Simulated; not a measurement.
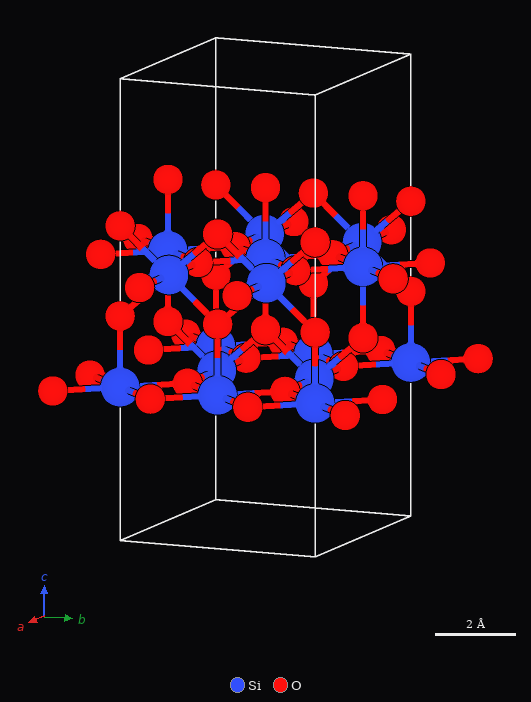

The starting structure (ball-and-stick view of the cell of the calculation, with the vacuum cut short, seen slightly off an axis; bonded neighbours outside the cell are drawn too). An atom can appear more than once, as a periodic image.

## Geometry relaxation of SiO2 (part 1 of 2)

The run: geometry relaxation of SiO2 (slab, 24 atoms in the cell). Method and program: DFT PBE, scalar-relativistic, plane waves, PAW, PAW set soft_1, no spin polarisation.

The structure derives from an entry of the Crystallography Open Database. The input holds or restrains some coordinates. It belongs to a series of runs on one base structure; here: start relaxed.

### Input
```yaml
crystal:
  lattice:
    - [5.920605, 0.0, 0.0]
    - [0.0, 5.3368, 0.0]
    - [0.0, 0.0, 17.771416]
  atoms:
    - { symbol: Si, position: [0.0, 0.0, 0.0562701] }
    - { symbol: Si, position: [0.5, 0.25, 0.0562701] }
    - { symbol: O, position: [1.0, 0.0, 0.1581817] }
    - { symbol: O, position: [0.1941, 0.25, 0.0562701] }
    - { symbol: O, position: [0.5, 0.0, 0.1209352] }
    - { symbol: O, position: [0.8059, 0.25, 0.0562701] }
    - { symbol: Si, position: [0.5, 0.0, 0.2228468] }
    - { symbol: Si, position: [0.0, 0.25, 0.2228468] }
    - { symbol: O, position: [0.5, 0.0, 0.3247584] }
    - { symbol: O, position: [0.6941, 0.25, 0.2228468] }
    - { symbol: O, position: [0.0, 0.0, 0.2875118] }
    - { symbol: O, position: [0.3059, 0.25, 0.2228468] }
    - { symbol: Si, position: [0.0, 0.5, 0.0562701] }
    - { symbol: Si, position: [0.5, 0.75, 0.0562701] }
    - { symbol: O, position: [1.0, 0.5, 0.1581817] }
    - { symbol: O, position: [0.1941, 0.75, 0.0562701] }
    - { symbol: O, position: [0.5, 0.5, 0.1209352] }
    - { symbol: O, position: [0.8059, 0.75, 0.0562701] }
    - { symbol: Si, position: [0.5, 0.5, 0.2228468] }
    - { symbol: Si, position: [0.0, 0.75, 0.2228468] }
    - { symbol: O, position: [0.5, 0.5, 0.3247584] }
    - { symbol: O, position: [0.6941, 0.75, 0.2228468] }
    - { symbol: O, position: [0.0, 0.5, 0.2875118] }
    - { symbol: O, position: [0.3059, 0.75, 0.2228468] }
basis:
  ecutwfc: 420.0
kpoints:
  mp_grid: { grid: [2, 2, 1] }
hamiltonian:
  xc: pbe
  pseudopotentials: { kind: paw, paw: { folder: soft_1 } }
scf:
  occupations: { method: fermi_dirac, width: 0.05 }
  lower_state_search: "off"
relax:
  f_tol: 0.08
  max_steps: 25
  adjacent_minimum: "off"
  constraints: [{ sites: [0, 1, 3, 5, 12, 13, 15, 17] }]
```

Hardware: 1 thread of Arm Neoverse V2, 24 GiB of memory available, shared host.

Run as:
```bash
dft run input.yaml --threads 1 --pin off --max-ram 3072MiB --backend cpu --events-out ev --progress --plain --runs-dir out
```

### The program's output
```
Engine: dft, aarch64-unknown-linux-gnu
Pseudopotentials: kind: paw
Pseudopotential: Si, paw, valence charge 4, recommended cutoff 420 eV (normal), [file]
Pseudopotential: O, paw, valence charge 6, recommended cutoff 420 eV (normal), [file]
Functional definition: PBE
  parameter kappa = 0.804
  parameter beta = 0.06672455060314922
  exchange = pbe_x(kappa = kappa, mu = beta*pi^2/3)
  correlation = pbe_c(beta = beta)
Crystal: 24 atoms, lattice volume = 561.525 Å³
Basis set: ecut = 420 eV, 10957 PW (Γ), exchange–correlation on 80×72×240 points (8 copies of the dense FFT grid, shifted against one another)
Bands: 88, of which v1, the nominal top of the filled ones, is band 64 counted from 1 (63 counted from 0)
Symmetry: 8 space group operations
Space group: Pmm2 (ITA 25), of the structure as read, at distance tolerance 8.3e-5 Å
k-points: 4
Non-local potential: Si, projectors of the file, l = 0: 2, l = 1: 2, l = 2: 1
Non-local potential: O, projectors of the file, l = 0: 2, l = 1: 2, l = 2: 1
PAW form: soft (Blöchl's): semilocal exchange-correlation on the pseudo side does not see the compensation charge
PAW one-centre angular grid: Si, 110 points (default); XC on 64 Gauss nodes
PAW one-centre angular grid: O, 110 points (default); XC on 64 Gauss nodes
Initial density: superposition of atomic densities (neutral atoms: chi_scale 0, normalization atom)
Initial wavefunctions: pseudopotential atomic-orbital guess
Functional: x = pbe(κ = 0.804, μ = 0.2195149727645171), c = pbe(β = 0.06672455060314922)
SCF iter   1: F=—  HF=-14195.228091 eV  |F-HF|=—  |Δ(HF+E_count)|=         —  Δρ=1.24e-1  dr2=2.05e2  ethr=3.10e-3  ⟨swp⟩=8.2  Hψ=2034  notcnv=0  defer=43
preconditioner: auto → Resta (q_TF=auto, 2.132 Å⁻¹)  ε∞=2.0  [insulator: Δε(μ)=1.204 eV  Ē_g=17.682 eV  σ=0.050 eV  W_gap=1.00  n_scr=94 (ndim 8)  ℏωp=17.7 eV  f_vac=0.562  D(μ)=0.00/eV (n_scr^D=0)  ε∞_Penn≈2.0  vacuum switching on, ρ_ref=2.3e-2 e/Å³]
SCF iter   2: F=—  HF=-14336.426189 eV  |F-HF|=—  |Δ(HF+E_count)|=    1.41e2  Δρ=2.72e-1  dr2=3.41e3  ethr=3.10e-3  ⟨swp⟩=12.2  Hψ=1790  notcnv=0  defer=74  recentre
preconditioner: auto → LDOS  [insulator: Δε(μ)=0.216 eV  Ē_g=14.747 eV  σ=0.050 eV  W_gap=0.63  n_scr=94 (ndim 8)  ℏωp=16.9 eV  f_vac=0.576  D(μ)=7.60/eV (n_scr^D=32)  ε∞_Penn≈2.3  β→1.0]
SCF iter   3: F=—  HF=-14181.475307 eV  |F-HF|=—  |Δ(HF+E_count)|=    1.55e2  Δρ=8.39e-2  dr2=1.28e2  ethr=3.10e-3  ⟨swp⟩=6.2  Hψ=1442  notcnv=0  defer=54
SCF iter   4: F=—  HF=-14170.320317 eV  |F-HF|=—  |Δ(HF+E_count)|=    1.12e1  Δρ=5.26e-2  dr2=2.38e1  ethr=3.10e-3  ⟨swp⟩=4.2  Hψ=918  notcnv=0  defer=74
SCF iter   5: F=—  HF=-14168.521027 eV  |F-HF|=—  |Δ(HF+E_count)|=    1.80e0  Δρ=4.52e-2  dr2=2.69e1  ethr=3.10e-3  ⟨swp⟩=5.2  Hψ=713  notcnv=0  defer=54
SCF iter   6: F=—  HF=-14168.396854 eV  |F-HF|=—  |Δ(HF+E_count)|=   1.24e-1  Δρ=1.60e-2  dr2=2.78e0  ethr=3.10e-3  ⟨swp⟩=3.2  Hψ=439  notcnv=0  defer=53
SCF iter   7: F=—  HF=-14168.104306 eV  |F-HF|=—  |Δ(HF+E_count)|=   2.93e-1  Δρ=1.73e-2  dr2=3.90e0  ethr=2.17e-3  ⟨swp⟩=3.2  Hψ=455  notcnv=0  defer=59
SCF iter   8: F=—  HF=-14168.003749 eV  |F-HF|=—  |Δ(HF+E_count)|=   1.01e-1  Δρ=1.05e-2  dr2=8.97e-1  ethr=2.17e-3  ⟨swp⟩=2.0  Hψ=389  notcnv=0  defer=59
SCF iter   9: F=—  HF=-14168.003220 eV  |F-HF|=—  |Δ(HF+E_count)|=   5.29e-4  Δρ=1.30e-2  dr2=3.85e0  ethr=7.01e-4  ⟨swp⟩=4.2  Hψ=575  notcnv=0  defer=55  recentre
SCF iter  10: F=—  HF=-14167.966583 eV  |F-HF|=—  |Δ(HF+E_count)|=   3.66e-2  Δρ=9.40e-3  dr2=5.31e-1  ethr=7.01e-4  ⟨swp⟩=4.0  Hψ=432  notcnv=0  defer=54
SCF iter  11: F=—  HF=-14167.917250 eV  |F-HF|=—  |Δ(HF+E_count)|=   4.93e-2  Δρ=4.77e-3  dr2=1.38e-1  ethr=4.15e-4  ⟨swp⟩=2.5  Hψ=429  notcnv=0  defer=56
SCF iter  12: F=—  HF=-14167.913902 eV  |F-HF|=—  |Δ(HF+E_count)|=   3.35e-3  Δρ=6.74e-4  dr2=3.35e-3  ethr=1.08e-4  ⟨swp⟩=3.0  Hψ=471  notcnv=0  defer=56
SCF iter  13: F=—  HF=-14167.914846 eV  |F-HF|=—  |Δ(HF+E_count)|=   9.44e-4  Δρ=7.45e-4  dr2=3.82e-3  ethr=2.62e-6  ⟨swp⟩=2.8  Hψ=692  notcnv=0  defer=56
SCF iter  14: F=—  HF=-14167.914858 eV  |F-HF|=—  |Δ(HF+E_count)|=   1.23e-5  Δρ=2.73e-4  dr2=1.69e-3  ethr=2.62e-6  ⟨swp⟩=1.2  Hψ=297  notcnv=0  defer=56
SCF iter  15: F=—  HF=-14167.914868 eV  |F-HF|=—  |Δ(HF+E_count)|=   9.59e-6  Δρ=1.68e-4  dr2=4.34e-4  ethr=1.32e-6  ⟨swp⟩=1.2  Hψ=311  notcnv=0  defer=56
SCF iter  16: F=-14167.914869 eV  HF=-14167.914868 eV  |F-HF|=5.74e-7  |Δ(HF+E_count)|=   3.92e-7  Δρ=5.45e-5  dr2=9.26e-6  ethr=7.81e-8  ⟨swp⟩=4.0  Hψ=1301  notcnv=0
SCF 1 converged in 16 iterations: F = -14167.914869 eV  dr2 = 9.26e-6
  greatest PAW one-centre occupation: 0.884 electrons in one spin orbital (limit 2), on the O atom at site 20 (counted from 0), in its partial waves of l = 0
relax step   1: F+E_penalty+E_count = -14167.91486887 eV  Δ(F+E_penalty+E_count) = +0.000e0 eV  max|allowed force component| = 4.663e0 eV/Å  Δτ_max = 0.0000 Å  (16 SCF iters, dr2 threshold 1.00e-4 eV, accepted)
Initial density: handed on by an earlier stage of this run
Initial wavefunctions: those handed on with the density
iter 1 solved again at ethr=6.53e-5 eV; its pass at ethr=3.10e-3 eV (dr2=8.36e-2 eV) is discarded
SCF iter   1: F=—  HF=-14168.594319 eV  |F-HF|=—  |Δ(HF+E_count)|=         —  Δρ=3.29e-3  dr2=8.68e-2  ethr=6.53e-5  ⟨swp⟩=2.0  Hψ=1310  notcnv=0  defer=58
preconditioner: auto → LDOS  [metal: Δε(μ)=0.055 eV  Ē_g=15.210 eV  σ=0.050 eV  W_gap=0.26  n_scr=94 (ndim 8)  ℏωp=17.7 eV  f_vac=0.573  D(μ)=21.46/eV (n_scr^D=174)  β→1.0]
SCF iter   2: F=—  HF=-14168.573987 eV  |F-HF|=—  |Δ(HF+E_count)|=   2.03e-2  Δρ=2.02e-3  dr2=2.87e-2  ethr=6.53e-5  ⟨swp⟩=3.0  Hψ=559  notcnv=0  defer=58
SCF iter   3: F=—  HF=-14168.570407 eV  |F-HF|=—  |Δ(HF+E_count)|=   3.58e-3  Δρ=9.74e-4  dr2=6.57e-3  ethr=2.24e-5  ⟨swp⟩=2.0  Hψ=559  notcnv=0  defer=63
SCF iter   4: F=—  HF=-14168.570706 eV  |F-HF|=—  |Δ(HF+E_count)|=   2.99e-4  Δρ=7.50e-4  dr2=3.71e-3  ethr=5.13e-6  ⟨swp⟩=2.0  Hψ=475  notcnv=0  defer=63
SCF iter   5: F=—  HF=-14168.570686 eV  |F-HF|=—  |Δ(HF+E_count)|=   1.99e-5  Δρ=3.62e-4  dr2=4.66e-4  ethr=2.90e-6  ⟨swp⟩=1.2  Hψ=290  notcnv=0  defer=63
SCF iter   6: F=—  HF=-14168.570903 eV  |F-HF|=—  |Δ(HF+E_count)|=   2.17e-4  Δρ=1.92e-4  dr2=1.76e-4  ethr=3.64e-7  ⟨swp⟩=2.0  Hψ=507  notcnv=0  defer=63
SCF iter   7: F=-14168.570958 eV  HF=-14168.570954 eV  |F-HF|=4.51e-6  |Δ(HF+E_count)|=   5.07e-5  Δρ=6.80e-5  dr2=3.45e-5  ethr=7.81e-8  ⟨swp⟩=3.8  Hψ=1217  notcnv=0
SCF 2 converged in 7 iterations: F = -14168.570958 eV  dr2 = 3.45e-5
  greatest PAW one-centre occupation: 0.883 electrons in one spin orbital (limit 2), on the O atom at site 20 (counted from 0), in its partial waves of l = 0
relax step   2: F+E_penalty+E_count = -14168.57095836 eV  Δ(F+E_penalty+E_count) = -6.561e-1 eV  max|allowed force component| = 3.470e0 eV/Å  Δτ_max = 0.0346 Å  (7 SCF iters, dr2 threshold 1.00e-4 eV, accepted)
SCF iter   1: F=—  HF=-14170.857615 eV  |F-HF|=—  |Δ(HF+E_count)|=         —  Δρ=3.73e-2  dr2=1.85e1  ethr=3.10e-3  ⟨swp⟩=6.5  Hψ=1426  notcnv=0  defer=32
[...]
preconditioner: auto → LDOS  [metal: Δε(μ)=0.105 eV  Ē_g=15.439 eV  σ=0.050 eV  W_gap=0.47  n_scr=94 (ndim 8)  ℏωp=17.7 eV  f_vac=0.577  D(μ)=7.05/eV (n_scr^D=32)  β→1.0]
relax step   3: F+E_penalty+E_count = -14169.58455791 eV  Δ(F+E_penalty+E_count) = -1.014e0 eV  max|allowed force component| = 2.350e0 eV/Å  Δτ_max = 0.1275 Å  (11 SCF iters, dr2 threshold 1.00e-4 eV, accepted)
preconditioner: auto → LDOS  [metal: Δε(μ)=0.045 eV  Ē_g=15.086 eV  σ=0.050 eV  W_gap=0.22  n_scr=94 (ndim 8)  ℏωp=17.7 eV  f_vac=0.570  D(μ)=20.96/eV (n_scr^D=166)  β→1.0]
  greatest PAW one-centre occupation: 0.882 electrons in one spin orbital (limit 2), on the O atom at site 20 (counted from 0), in its partial waves of l = 0
relax step   4: F+E_penalty+E_count = -14170.19242258 eV  Δ(F+E_penalty+E_count) = -6.079e-1 eV  max|allowed force component| = 7.215e-1 eV/Å  Δτ_max = 0.2000 Å  (10 SCF iters, dr2 threshold 1.00e-4 eV, accepted)
preconditioner: auto → LDOS  [metal: Δε(μ)=0.057 eV  Ē_g=14.974 eV  σ=0.050 eV  W_gap=0.27  n_scr=94 (ndim 8)  ℏωp=17.7 eV  f_vac=0.563  D(μ)=17.86/eV (n_scr^D=124)  β→1.0]
relax step   5: F+E_penalty+E_count = -14170.46491386 eV  Δ(F+E_penalty+E_count) = -2.725e-1 eV  max|allowed force component| = 3.425e-1 eV/Å  Δτ_max = 0.1887 Å  (8 SCF iters, dr2 threshold 4.91e-5 eV, accepted)
preconditioner: auto → LDOS  [metal: Δε(μ)=0.082 eV  Ē_g=14.935 eV  σ=0.050 eV  W_gap=0.38  n_scr=94 (ndim 8)  ℏωp=17.7 eV  f_vac=0.558  D(μ)=18.84/eV (n_scr^D=144)  β→1.0]
relax step   6: F+E_penalty+E_count = -14170.50547829 eV  Δ(F+E_penalty+E_count) = -4.056e-2 eV  max|allowed force component| = 3.800e-1 eV/Å  Δτ_max = 0.1277 Å  (10 SCF iters, dr2 threshold 1.11e-5 eV, accepted)
preconditioner: auto → LDOS  [metal: Δε(μ)=0.045 eV  Ē_g=14.965 eV  σ=0.050 eV  W_gap=0.22  n_scr=94 (ndim 8)  ℏωp=17.7 eV  f_vac=0.558  D(μ)=15.73/eV (n_scr^D=102)  β→1.0]
relax step   7: F+E_penalty+E_count = -14170.51419085 eV  Δ(F+E_penalty+E_count) = -8.713e-3 eV  max|allowed force component| = 2.010e-1 eV/Å  Δτ_max = 0.0259 Å  (7 SCF iters, dr2 threshold 3.25e-5 eV, accepted)
preconditioner: auto → LDOS  [metal: Δε(μ)=0.049 eV  Ē_g=14.945 eV  σ=0.050 eV  W_gap=0.24  n_scr=94 (ndim 8)  ℏωp=17.7 eV  f_vac=0.559  D(μ)=16.78/eV (n_scr^D=102)  β→1.0]
relax step   8: F+E_penalty+E_count = -14170.52197037 eV  Δ(F+E_penalty+E_count) = -7.780e-3 eV  max|allowed force component| = 3.371e-2 eV/Å  Δτ_max = 0.0194 Å  (7 SCF iters, dr2 threshold 1.13e-5 eV, accepted)
preconditioner: auto → LDOS  [metal: Δε(μ)=0.059 eV  Ē_g=14.949 eV  σ=0.050 eV  W_gap=0.28  n_scr=94 (ndim 8)  ℏωp=17.7 eV  f_vac=0.559  D(μ)=16.34/eV (n_scr^D=102)  β→1.0]
relax step   9: F+E_penalty+E_count = -14170.52197706 eV  Δ(F+E_penalty+E_count) = -6.688e-6 eV  max|allowed force component| = 3.636e-2 eV/Å  Δτ_max = 0.0000 Å  (7 SCF iters, accepted)
```

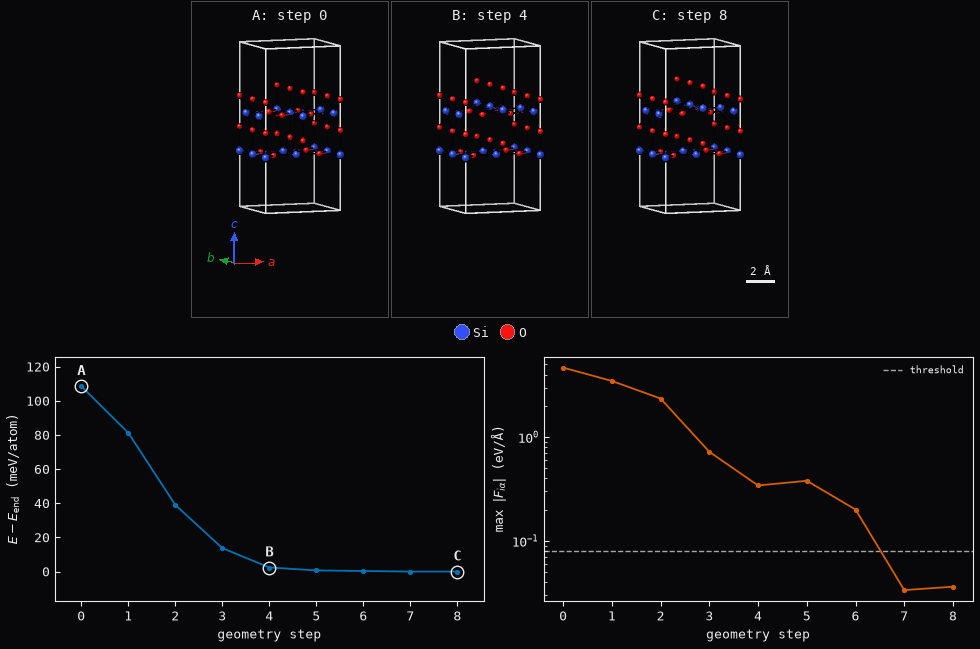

Frames of the restrained relaxation (ball-and-stick view of the cell of the calculation, with the vacuum cut short (origin shifted), seen slightly off an axis) above the curves, on which the letters mark them (the first geometry is step 0 here and step 1 in the log).

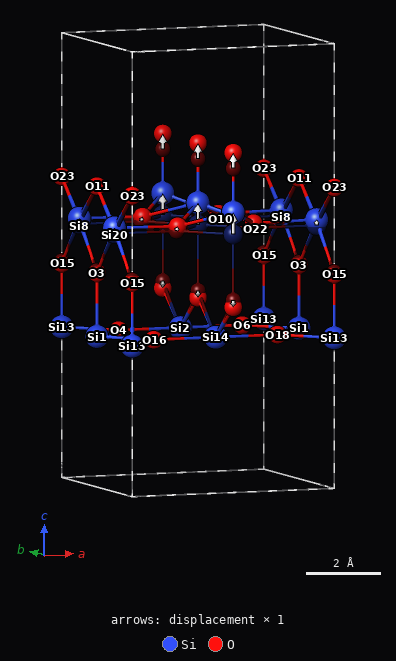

Start (faint) and end (solid) with the displacements as white arrows, at true length (ball-and-stick view of the cell of the calculation, with the vacuum cut short (origin shifted), seen slightly off an axis). The largest moves, 0.60 Å, are those of Si7 and Si19. Largest moves by element: Si 0.60 Å, O 0.43 Å. The cell doesn't change. Among the contacts that change: O17–Si19 1.811 → 2.608 Å, Si19–O21 1.811 → 1.640 Å, O15–Si20 1.761 → 1.913 Å, O5–Si14 1.761 → 1.640 Å. Near contacts open: O17–Si19 (1.81 → 2.61 Å), O5–Si7 (1.81 → 2.61 Å). Among the angles that change: O10–Si7–O24 180.0° → 149.7°, O9–Si7–O10 90.0° → 105.2°, O5–Si2–O17 98.5° → 108.9°. After 8 geometry steps the energy has fallen by 109 meV per atom. Largest force component left free by the constraints: 4.7 eV/Å at the start, 0.036 eV/Å at the end. (Atoms are counted from 1 in the order of the input.)

```
Free energy (F): -14170.521977 eV
Harris-Foulkes:  -14170.521977 eV  (|F-HF|=5.22e-8)
Internal energy: -14170.388118 eV  (E = F + TS)
E sigma→0 (E₀):  -14170.455047 eV
Entropy (-TS):   -0.133859 eV (-5.577 meV/atom)
Fermi energy:    -0.658548 eV
--- Per-component energies (eV) ---
  E_band       = -1176.931774
  E_kinetic    = 3097.291085
  E_local      = -63245.146124  (includes V_loc(G=0)·N_el)
  E_nonlocal   = 1002.461969
  E_hartree    = 30270.438736
  E_xc         = -1606.592891
  E_vxc        = -1858.304246  (∫ρ·V_xc dr)
  E_paw        = -6701.678829  (= ΣΔE_a)
[...]
  E_vpaw       = -714.124737  (= ΣTr[D̂ρ^β])
  E_aug_tail   = 0.012671  (compensation charges beyond the density's cutoff)
  E_ewald      = 23012.825267
  E_smearing   = -0.133859  (= −TS)
  E_closure    = 0.000000  (closes the sum)
  Σ components = -14170.521977   (vs F -14170.521977, Δ=0.00e0)
--- Forces (eV/Å), atoms counted from 1 ---
  atom   1  Si     0.00000000     0.00000000     6.78128169
  atom   2  Si    -0.00000000     0.00000000     0.25180827
  atom   3  O      0.00000000     0.00000000     0.02183238
  atom   4  O     -1.41954021     0.00000000    -3.51468405
  atom   5  O      0.00000000     0.00000000    -0.00221005
  atom   6  O      1.41954021     0.00000000    -3.51468405
  atom   7  Si     0.00000000    -0.00000000    -0.03636034
  atom   8  Si    -0.00000000     0.00000000    -0.01386217
  atom   9  O     -0.00000000     0.00000000     0.02578909
  atom  10  O     -0.01453569     0.00000000     0.01032541
  atom  11  O      0.00000000     0.00000000    -0.01958605
  atom  12  O      0.01453569     0.00000000     0.01032541
  atom  13  Si     0.00000000     0.00000000     6.78128169
  atom  14  Si     0.00000000     0.00000000     0.25180827
  atom  15  O      0.00000000     0.00000000     0.02183238
  atom  16  O     -1.41954021     0.00000000    -3.51468405
  atom  17  O      0.00000000     0.00000000    -0.00221005
  atom  18  O      1.41954021     0.00000000    -3.51468405
  atom  19  Si     0.00000000    -0.00000000    -0.03636034
  atom  20  Si    -0.00000000    -0.00000000    -0.01386217
  atom  21  O      0.00000000    -0.00000000     0.02578909
  atom  22  O     -0.01453569     0.00000000     0.01032541
  atom  23  O      0.00000000     0.00000000    -0.01958605
  atom  24  O      0.01453569     0.00000000     0.01032541
  max |Σ_I F_I| component: 4.89e-5 eV/Å
```
